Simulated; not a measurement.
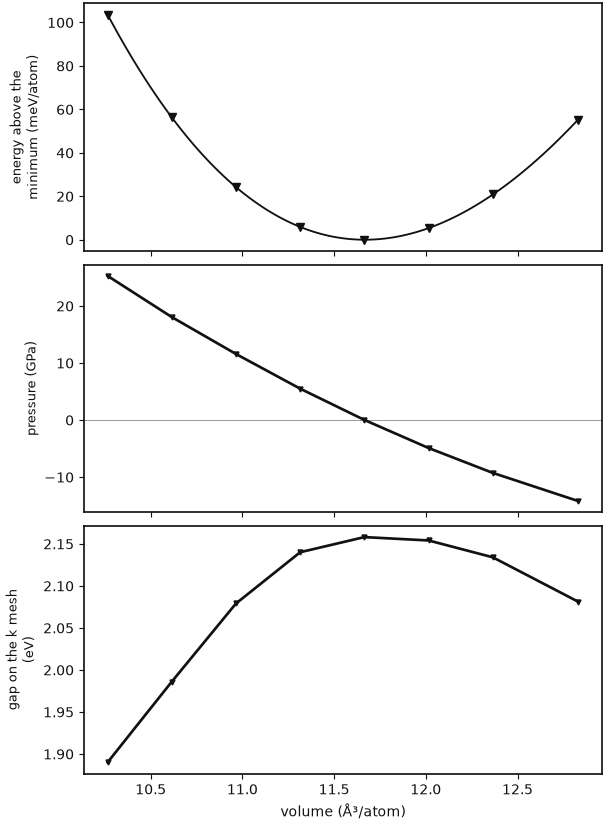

Plotted: energy above the minimum, pressure and gap on the k mesh against volume for TiO₂, space group I4_1/amd (No. 141).

Structure:
```cif
data_structure
_symmetry_space_group_name_H-M 'P 1'
_symmetry_Int_Tables_number 1
_cell_length_a 3.7990
_cell_length_b 3.7990
_cell_length_c 5.5429
_cell_angle_alpha 110.026
_cell_angle_beta 110.026
_cell_angle_gamma 90.000
_cell_volume 69.99
loop_
_atom_site_label
_atom_site_type_symbol
_atom_site_fract_x
_atom_site_fract_y
_atom_site_fract_z
_atom_site_occupancy
Ti1 Ti 0.12511 0.87489 0.25000 1
Ti2 Ti 0.87489 0.12511 0.75000 1
O1 O 0.33142 0.08163 0.66295 1
O2 O 0.66858 0.91837 0.33705 1
O3 O 0.91837 0.66858 0.83705 1
O4 O 0.08163 0.33142 0.16295 1
```

Computed with an electronic-structure code: third-order Birch-Murnaghan fit to density functional energies at scaled volumes of the given relaxed cell, shape and atoms relaxed at each volume (as far as symmetry leaves them free); energies count from the fitted minimum; plane waves with PAW datasets, Γ-centred k mesh. Level: PBE, no spin polarisation.

- wave cutoff: 420 eV
- k mesh: 8×8×6
- occupations: Gaussian
- smearing width: 0.02 eV

Give the fitted equation-of-state parameters.

Answer. A third-order Birch–Murnaghan fit gives V0 = 11.67 Å³/atom, B0 = 171 GPa.

What does the pressure do across the range?

Answer. It falls from 25.26 GPa at volume 10.265 Å³/atom to −14.22 GPa at 12.832 Å³/atom, and changes sign near 11.67 Å³/atom.

The computed values:

```json
{"volume (Å³/atom)": "10.265", "energy above the minimum (meV/atom)": "103.5", "pressure (GPa)": "25.26", "gap on the k mesh (eV)": "1.890"}
{"volume (Å³/atom)": "10.615", "energy above the minimum (meV/atom)": "56.4", "pressure (GPa)": "18.04", "gap on the k mesh (eV)": "1.986"}
{"volume (Å³/atom)": "10.965", "energy above the minimum (meV/atom)": "24.2", "pressure (GPa)": "11.57", "gap on the k mesh (eV)": "2.079"}
{"volume (Å³/atom)": "11.315", "energy above the minimum (meV/atom)": "5.8", "pressure (GPa)": "5.49", "gap on the k mesh (eV)": "2.140"}
{"volume (Å³/atom)": "11.665", "energy above the minimum (meV/atom)": "-0.1", "pressure (GPa)": "0.01", "gap on the k mesh (eV)": "2.158"}
{"volume (Å³/atom)": "12.015", "energy above the minimum (meV/atom)": "5.4", "pressure (GPa)": "-4.91", "gap on the k mesh (eV)": "2.154"}
{"volume (Å³/atom)": "12.365", "energy above the minimum (meV/atom)": "20.9", "pressure (GPa)": "-9.27", "gap on the k mesh (eV)": "2.134"}
{"volume (Å³/atom)": "12.832", "energy above the minimum (meV/atom)": "55.3", "pressure (GPa)": "-14.22", "gap on the k mesh (eV)": "2.081"}
```

Wall-clock times with 6 atoms in the input, where recorded: PBE fixed-volume relaxation (7 runs), 62 s to 1.8 min each on one thread of Intel Xeon Platinum 8175M (Skylake/Cascade Lake); PBE cell relaxation, 3.6 min on 2 threads of Intel Xeon at 2.5 GHz (Skylake/Cascade Lake). Launch command of the longest: `dft run input.yaml --threads 2 --pin off --max-ram 5120MiB --backend cpu --events-out ev --progress --plain --runs-dir out`. The times give a sense of scale, and aren't a controlled comparison. The hosts were shared, so the times are rough. The program was a development build.
